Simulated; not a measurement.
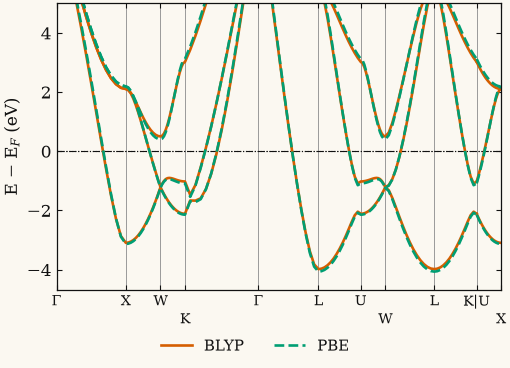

Band structures of fcc Pb, space group Fm-3m (No. 225), 1 atom in the primitive cell (cubic a = 4.950 Å), by two methods on the same cell. Each is counted from its own Fermi level.

What changes from one method to the other?

Both give a metal. Levels within 1 eV of the Fermi level differ by 0.05 eV on average and by 0.10 eV at most (at W).

Settings. BLYP: built-in PAW, no spin polarisation, no spin-orbit coupling, 9×9×9 k mesh, 420 eV cutoff, Fermi-Dirac smearing of 0.05 eV. PBE: NC, no spin polarisation, no spin-orbit coupling, 9×9×9 k mesh, 850 eV cutoff, Fermi-Dirac smearing of 0.05 eV.

The cell is at 6 GPa in BLYP and 2 GPa in PBE. Spin-orbit coupling is left out, which matters for Pb. BLYP: the PAW data sets were made with another functional.

Wall-clock times: BLYP band structure, 1.5 s; PBE band structure, 3.6 s. They ran on 2 threads of Arm Neoverse V1. Each time covers all that its run computed. The hosts were shared with other jobs. The program was a development build.
